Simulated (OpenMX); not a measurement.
# TaSe₂: 7 runs along one coordinate

System: TaSe₂ (3 atoms in the cell).
Method: Kohn-Sham DFT of a periodic cell, PBE, OpenMX 2013 PBE set, no spin polarisation (OpenMX 3.8.5).

The 7 runs differ only in the geometry, by an even scaling of the cell at fixed fractional positions. The structure derives from a Materials Project entry.

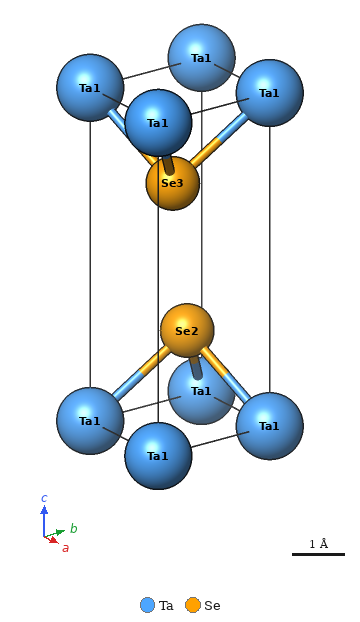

Figure 1. The structure of run 4 (ball-and-stick view of the cell of the calculation, seen slightly off an axis; atoms are numbered from 1 in the order of the input).

## Input of run 4
```
System.CurrrentDirectory             ./
System.Name                          TaSe2
DATA.PATH                            ./DFT_DATA13
level.of.stdout                      1
level.of.fileout                     0
Species.Number                       2
<Definition.of.Atomic.Species
  Ta  Ta7.0-s3p2d2f1         Ta_PBE13
  Se  Se7.0-s3p2d2           Se_PBE13
Definition.of.Atomic.Species>

Atoms.Number                         3
Atoms.SpeciesAndCoordinates.Unit     FRAC
<Atoms.SpeciesAndCoordinates
    1  Ta    0.0000000000    0.0000000000    0.0000000000   6.500  6.500
    2  Se    0.3333333333    0.6666666667    0.2466072700   3.000  3.000
    3  Se    0.6666666667    0.3333333333    0.7533927300   3.000  3.000
Atoms.SpeciesAndCoordinates>

Atoms.UnitVectors.Unit               Ang
<Atoms.UnitVectors
     3.5098476785    0.0000000000    0.0000000000
    -1.7549238393    3.0396172530    0.0000000000
     0.0000000000    0.0000000000    6.5995988500
Atoms.UnitVectors>

scf.XcType                           GGA-PBE
scf.SpinPolarization                 off
scf.ElectronicTemperature            580.226
scf.energycutoff                     400.0
scf.maxIter                          100
scf.EigenvalueSolver                 band
scf.Kgrid                            9 9 5
scf.Mixing.Type                      rmm-diisk
scf.Init.Mixing.Weight               0.05
scf.Min.Mixing.Weight                0.001
scf.Max.Mixing.Weight                0.3
scf.Mixing.History                   25
scf.Mixing.StartPulay                8
scf.criterion                        1.0e-8
scf.stress.tensor                    on
MD.Type                              nomd
```

Command:
```bash
openmx TaSe2.dat -nt 1 > TaSe2.std
```

Lattice vectors (Å) and fractional positions of run 4:
```
   3.509848    0.000000    0.000000
  -1.754924    3.039617    0.000000
   0.000000    0.000000    6.599599
Ta  0.000000  0.000000  0.000000
Se  0.333333  0.666667  0.246607
Se  0.666667  0.333333  0.753393
```

Run 2 has the same physical settings and fractional positions; its lattice vectors (Å) are:
```
   3.462411    0.000000    0.000000
  -1.731206    2.998536    0.000000
   0.000000    0.000000    6.510404
```

## Results, with one run withheld

```csv
run,volume per atom (Å³),"free energy per atom, from the lowest run given (meV)"
1,22.061,43.54
2,22.531,?
3,23.000,8.11
4,23.469,0.97
5,23.939,0.00
6,24.408,4.62
7,24.878,14.25
```

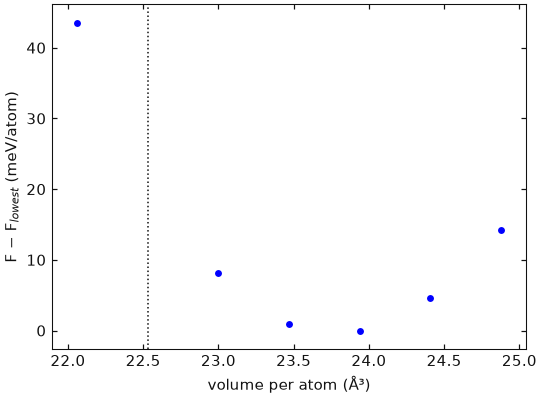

Figure 2. Free energy per atom of the runs given; the dotted line marks run 2.

What should run 2 give?

A cubic polynomial in V^(−2/3) (the Birch–Murnaghan form), fitted to the 6 runs given, misses them by at most 0.02 meV per atom. With x = V^(−2/3) − 0.12156 Å⁻², it reads F = 0.13991 + 1440.9 x + 1.1373e+06 x² + 4.726e+05 x³ (meV per atom). At run 2 it gives 22.03 meV per atom, and the run itself gives 22.05. The fit has its minimum at 23.780 Å³ per atom, where V d²F/dV² gives 99.5 GPa. Cell shape and fractional positions are held, so this is the stiffness under even scaling; the relaxed bulk modulus wasn't computed and can be far lower in a crystal of layers, chains or molecules like this one.

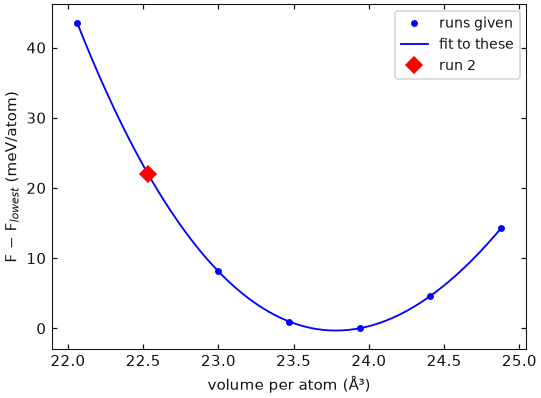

Figure 3. The fit and the withheld run.

## Some lines of the output (run 2)
```
[...]
  Cell_Volume =    456.134003309066 (Bohr^3)
        Total energy (Hartree) at MD = 1
   kloop=0
   kloop=1
   kloop=202
```

Notes: Spin–orbit coupling is left out, which matters for Ta. With a small basis of atomic orbitals these values can differ much from converged plane-wave results.

Time and hardware: 7 timed runs behind this (PBE single point; inputs of 3 atoms) took 1.8 to 2.3 min of wall time each (median 2 min), on one thread of Arm Neoverse V1. The hosts were shared with other jobs.
